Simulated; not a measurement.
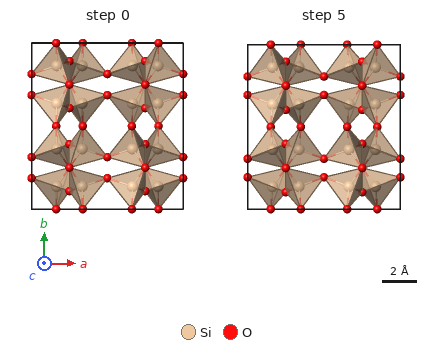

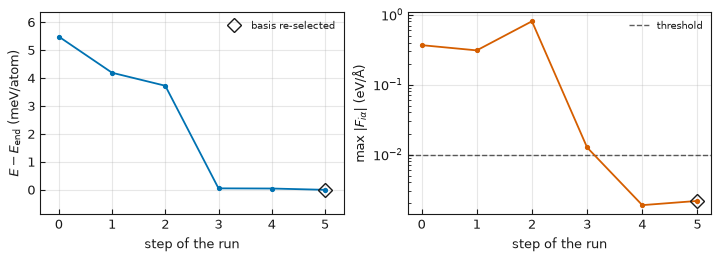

First and last geometry of a relaxation of solid SiO$_{2}$ (set up in Cmce), with the history of the run. A polyhedral model of the conventional cell (2 times the calculation's cell), seen along the c axis. Lengths and directions refer to the drawn axes.

Case: volume × 0.94, shape and atoms relaxed.

Theory: DFT LDA, scalar-relativistic, plane waves, PAW.

Input
```yaml
crystal:
  lattice:
    - [4.4711375171, -4.9038851027, 0.0]
    - [4.4711375171, 4.9038851027, 0.0]
    - [0.0, 0.0, 8.7465264375]
  atoms:
    - { symbol: Si, position: [0.3027972749, 0.0292135208, 0.9054615931] }
    - { symbol: Si, position: [0.4707864792, 0.1972027251, 0.5945384069] }
    - { symbol: Si, position: [0.0292135208, 0.3027972749, 0.0945384069] }
    - { symbol: Si, position: [0.1972027251, 0.4707864792, 0.4054615931] }
    - { symbol: Si, position: [0.9707864792, 0.6972027251, 0.9054615931] }
    - { symbol: Si, position: [0.6972027251, 0.9707864792, 0.0945384069] }
    - { symbol: Si, position: [0.8027972749, 0.5292135208, 0.5945384069] }
    - { symbol: Si, position: [0.5292135208, 0.8027972749, 0.4054615931] }
    - { symbol: O, position: [0.8378829752, 0.8378829752, 0.0] }
    - { symbol: O, position: [0.6413419562, 0.8586580438, 0.25] }
    - { symbol: O, position: [0.6621170248, 0.6621170248, 0.5] }
    - { symbol: O, position: [0.3135017759, 0.6864982241, 0.3707660414] }
    - { symbol: O, position: [0.1413419562, 0.3586580438, 0.25] }
    - { symbol: O, position: [0.8586580438, 0.6413419562, 0.75] }
    - { symbol: O, position: [0.1621170248, 0.1621170248, 0.0] }
    - { symbol: O, position: [0.3586580438, 0.1413419562, 0.75] }
    - { symbol: O, position: [0.0, 0.5, 0.0] }
    - { symbol: O, position: [0.1864982241, 0.8135017759, 0.8707660414] }
    - { symbol: O, position: [0.6864982241, 0.3135017759, 0.6292339586] }
    - { symbol: O, position: [0.8135017759, 0.1864982241, 0.1292339586] }
    - { symbol: O, position: [0.3378829752, 0.3378829752, 0.5] }
    - { symbol: O, position: [0.5, 0.0, 0.0] }
    - { symbol: O, position: [0.0, 0.5, 0.5] }
    - { symbol: O, position: [0.5, 0.0, 0.5] }
basis:
  ecutwfc: 420
kpoints:
  mp_grid: { grid: [4, 4, 4] }
hamiltonian:
  xc: lda
scf:
  occupations: { method: gaussian, width: 0.02 }
output:
  forces: true
  stress: true
  eigenvalues: true
relax:
  adjacent_minimum: "off"
  f_tol: 0.01
  max_steps: 30
  cell: { stress_tol: 0.1, fix: [volume] }
```

Run as
```bash
dft run input.yaml --threads 4 --pin off --max-ram 10240MiB --backend cpu --events-out ev --progress --plain --runs-dir out
```

**Read the history and describe the run.**

It converged. The largest moves relative to the cell, 0.096 Å, are those of 8 atoms (O9, O11, O12, O15 and others). O15 goes along −a. Largest moves by element: O 0.096 Å, Si 0.032 Å. The drawn cell changes at constant volume: a 8.942 → 9.021 Å (+0.9 %), b 9.808 → 9.715 Å (−0.9 %), c 8.747 → 8.752 Å (+0.1 %). Among the contacts that change: Si1–O18 1.592 → 1.609 Å, Si1–O15 1.576 → 1.586 Å. Among the angles between lasting bonds that change: Si5–O9–Si6 177.5° → 172.3°, Si1–O18–Si5 137.7° → 132.6°, Si1–O16–Si2 159.9° → 155.6°. The space group stays Cmce (No. 64). The energy falls by 5.5 meV per atom in 4 accepted moves (5 points after the start). Largest force component: 0.37 eV/Å at the start, 0.0022 eV/Å at the end. Pressure: 6.83 GPa at the start and 3.34 GPa at the end. At 1 point the geometry stayed and the basis and grid were re-selected for the new cell (energy shift of less than 0.05 meV per atom at most each time).

Cost: the LDA fixed-volume relaxation behind this (24 atoms in its input) took 2.9 min (wall time) on 4 threads of Intel Xeon at 2.5 GHz (Skylake/Cascade Lake), with a peak memory of 1.3 GiB. The host was shared with other jobs. The program was a development build.
